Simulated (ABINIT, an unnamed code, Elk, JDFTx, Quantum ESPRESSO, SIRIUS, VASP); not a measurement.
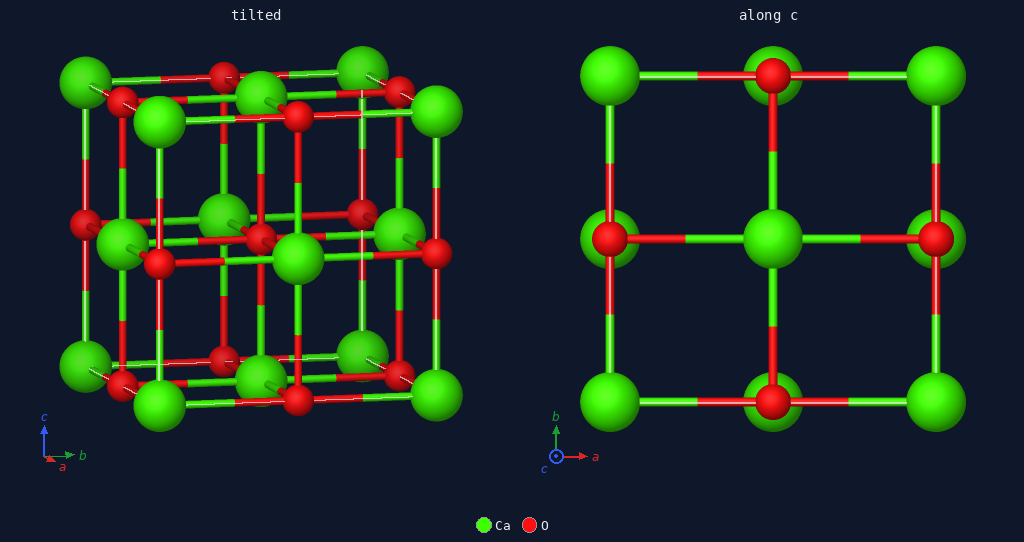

CaO, rock salt (NaCl type), space group Fm-3m (No. 225), a = 4.807 Å, b = 4.807 Å, c = 4.807 Å, α = 90.00°, β = 90.00°, γ = 90.00° (13.89 Å³/atom). Structure drawing (ball-and-stick), viewed slightly off an axis and along the c axis. The wireframe shows the conventional unit cell. The cell is a structure listed in the Materials Project.

The cell was scaled uniformly, at fixed shape and fractional positions, in eight programs or potential sets. Alike in all runs: functional PBE; k mesh 10 × 10 × 10 on the run's cell of 2 atoms; occupations fermi-dirac, width 0.05 eV; no spin polarisation; no spin-orbit coupling.

Energies from SIRIUS (PseudoDojo 0.4.1 standard):

| volume (Å³/atom) | E − E(lowest point) (meV/atom) |
| --- | --- |
| 13.052 | 26.64 |
| 13.330 | 13.29 |
| 13.608 | 4.71 |
| 13.886 | 0.43 |
| 14.163 | 0.00 |
| 14.441 | 3.05 |
| 14.719 | 9.21 |

### What equilibrium volume and bulk modulus do these points give?

V0 = 14.06 Å³/atom (a0 = 4.827 Å), B0 = 105 GPa and B0′ = 4.3. V0 lies 1.2 % above the volume of the cell as given.

The same fit in all programs:

| program | V0 (Å³/atom) | a0 (Å) | B0 (GPa) | B0′ |
| --- | --- | --- | --- | --- |
| SIRIUS (PseudoDojo 0.4.1 standard) | 14.06 | 4.827 | 105 | 4.3 |
| unnamed code (unnamed-code PAW soft_1) | 14.09 | 4.831 | 105 | 4.3 |
| unnamed-code LAPW (all-electron) | 14.09 | 4.831 | 105 | 4.3 |
| Quantum ESPRESSO (SSSP 1.3 efficiency) | 14.09 | 4.831 | 105 | 4.4 |
| VASP (PBE potentials, release 64 Ca_sv, O) | 14.19 | 4.842 | 105 | 4.4 |
| JDFTx (PseudoDojo 0.5 standard) | ? | ? | ? | ? |
| Elk (all-electron) | 14.09 | 4.831 | 105 | 4.3 |
| ABINIT (JTH PAW PBE v2.0) | 14.09 | 4.830 | 105 | 4.4 |

### What does JDFTx (PseudoDojo 0.5 standard) give?

V0 = 14.06 Å³/atom, a0 = 4.827 Å, B0 = 105 GPa and B0′ = 4.3. The other rows span 14.06 to 14.19 Å³/atom and 105 to 105 GPa.

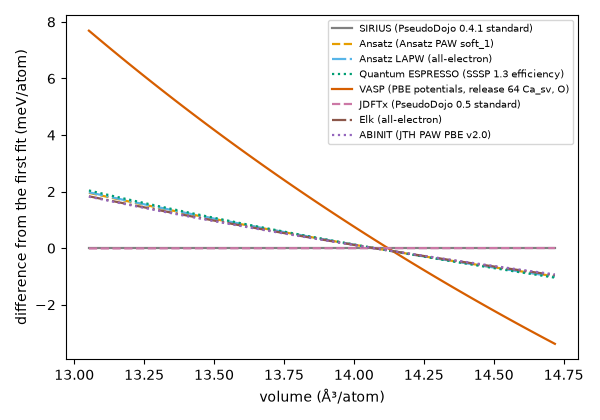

Each fitted curve, counted from its own minimum, less that of SIRIUS (PseudoDojo 0.4.1 standard). With one functional throughout, the spread comes from potentials, basis sets and numerical settings; B0′ is uncertain by a few tenths over so narrow a range.

Wall-clock times with 2 atoms in the input, where recorded: PBE equation of state in the unnamed code (2 runs), 6.2 to 52 s each on one thread. Each time covers all that its run computed. The hosts were shared, and the unnamed code was a development build. The version of Quantum ESPRESSO was 7.5.
